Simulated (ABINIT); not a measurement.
CdSe

Input

```
pp_dirpath "./"
pseudos "Cd.GGA_PBE-JTH.xml, Se.GGA_PBE-JTH.xml"

acell 3*1.0 Angstrom
rprim
     4.3000000000     0.0000000000     0.0000000000
    -2.1500000000     3.7239092363     0.0000000000
     0.0000000000     0.0000000000     7.0200000000
ntypat 2
znucl 48 34
natom 4
typat 1 1 2 2
xred
     0.6672760000     0.3314140000     0.5001450000
     0.3390840000     0.6799250000     0.0004670000
     0.6741330000     0.3274550000     0.8799150000
     0.3272760000     0.6622990000     0.3841000000
chkprim 0
chksymtnons 0
tolsym 1.0e-6

ecut 22.0
pawecutdg 44.0

kptopt 1
ngkpt 7 7 4
nshiftk 1
shiftk 0.0 0.0 0.0

ixc 11

nband 22
occopt 3
tsmear 0.00183747

nstep 100
tolvrs 1.0e-9

iomode 3
prtwf 0
prteig 0
prtebands 0
enunit 1
prtden 1
prtvha 1
prtvclmb 1
prtpot 1
```

Launched as:

```sh
abinit run.abi > log 2>&1
```

Below, planes, directions and counts refer to the conventional cell (a = 4.30 Å, b = 4.30 Å, c = 7.02 Å, α = 90.00°, β = 90.00°, γ = 120.00°).

Space group P1; not relaxed (largest force 0.5 eV/Å); computed pressure about 3 GPa in this cell.

Method: Kohn-Sham DFT of a periodic cell, PBE, JTH PAW PBE v2.0 in ABINIT 10.8.3.

Question: Predict the valence pseudo-density between the atoms.

Answer: Cd–Se (2.67 Å): ρ at the midpoint is about 0.36 e/Å³.

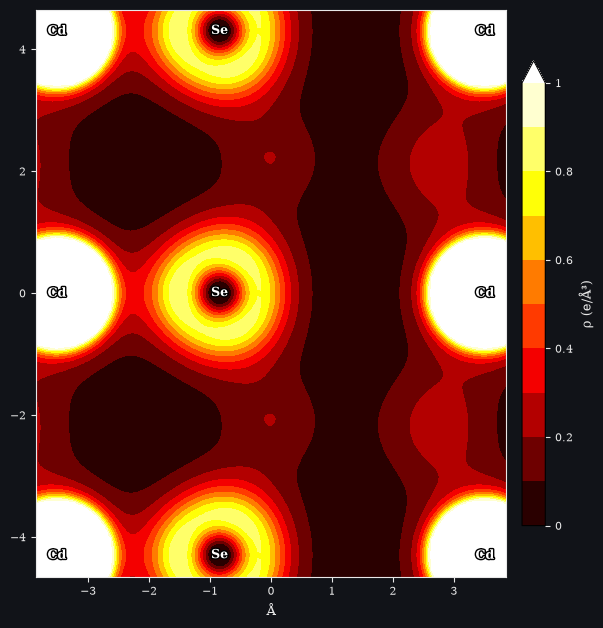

Computed valence pseudo-density on the (11̄0) plane of the conventional cell. 

The density is the valence pseudo-density of a PAW calculation; it isn't the true density close to the nuclei.

The PBE single point behind this (4 atoms in its input) took 4.2 min on one thread of AMD EPYC 9R14 (Zen 4). The host was shared with other jobs, which can slow a run.
